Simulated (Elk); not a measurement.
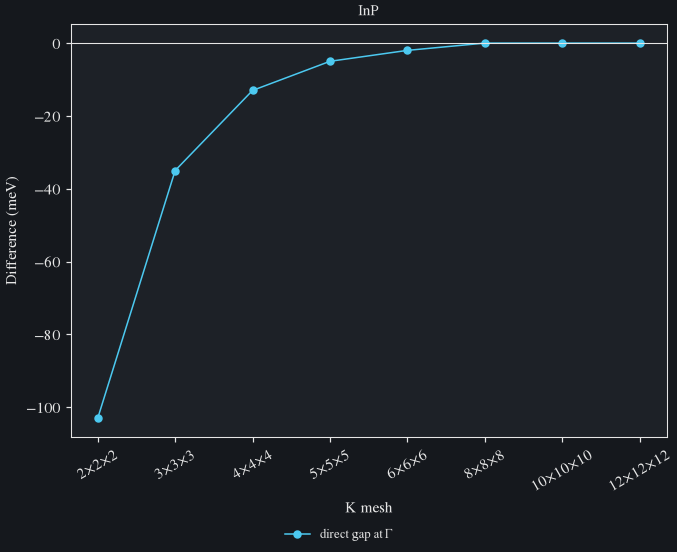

Gaps of zincblende InP, space group F-43m (No. 216), 2 atoms in the primitive cell (cubic a = 5.861 Å) as the k mesh is raised, all else fixed. The plot shows differences from the last run. Method: PBE, all-electron APW+lo, no spin polarisation, no spin-orbit coupling, Fermi-Dirac smearing of 0.05 eV (Elk 11.2.3 (patched build)).

### How well are these gaps converged with the k mesh?

The direct gap at Γ starts −103 meV from the last run and stays within 10 meV of it from 5×5×5 on.

| k mesh | direct gap at Γ (eV) |
| --- | --- |
| 2×2×2 | 0.605 |
| 3×3×3 | 0.673 |
| 4×4×4 | 0.695 |
| 5×5×5 | 0.703 |
| 6×6×6 | 0.706 |
| 8×8×8 | 0.708 |
| 10×10×10 | 0.708 |
| 12×12×12 | 0.708 |

Some core charge leaks from the spheres. Spin-orbit coupling is left out, which matters for In. LDA, GGA and most meta-GGA functionals understate gaps.

Cost: 8 timed runs behind this took 3.7 to 36 s of wall time each (median 8.1 s), on 4 threads of Arm Neoverse V1. Launch command: `OMP_NUM_THREADS=4 elk`. The hosts were shared with other jobs, which can slow a run.
